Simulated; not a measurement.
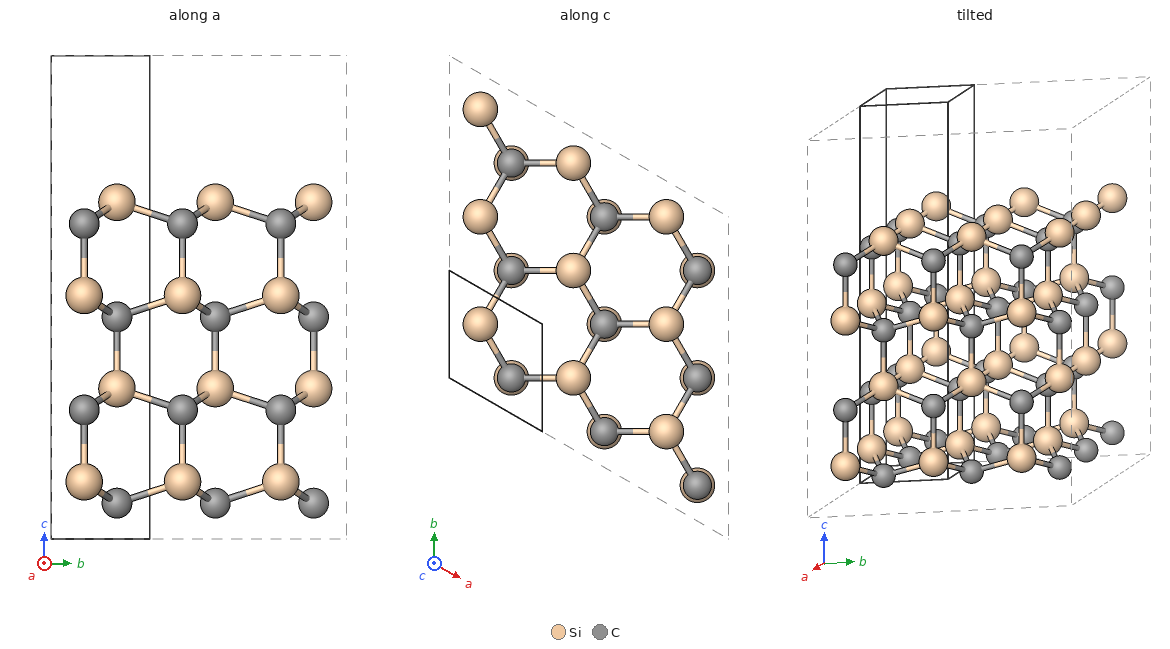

A ball-and-stick rendering, viewed along the a axis, along the c axis and slightly off an axis. The picture spans 3×3×1 cells, one conventional unit cell being drawn with solid lines. Cell: a = 3.076 Å, b = 3.076 Å, c = 13.096 Å, α = 90.00°, β = 90.00°, γ = 120.00°.

State composition, symmetry and coordination.

This is SiC. The structure has P3m1 (No. 156) symmetry and a primitive hexagonal lattice. One cell contains 4 Si, 4 C, 8 atoms in all. Numbers of contacts at bonding distance: Si 3 to 4 (mean 3.8) and C 3 to 4 (mean 3.8). The contacts within bonding distance build SiC layers parallel to (001).

The initial geometry was a structure as deposited in the Crystallography Open Database. The crystal was then opened or pressed together across a cut. It was the input of a calculation with the program.

At this level of theory the run's own cell isn't at rest (forces up to 2.2 eV/Å), so its distances can differ from those at equilibrium, the more so the softer the solid.

Cost: the PBE single point behind this (8 atoms in its input) took 10 s of wall time on 2 threads of Intel Xeon Platinum 8259CL (Skylake/Cascade Lake), with a peak memory of 0.42 GiB. The host was shared with other jobs. The program was a development build.
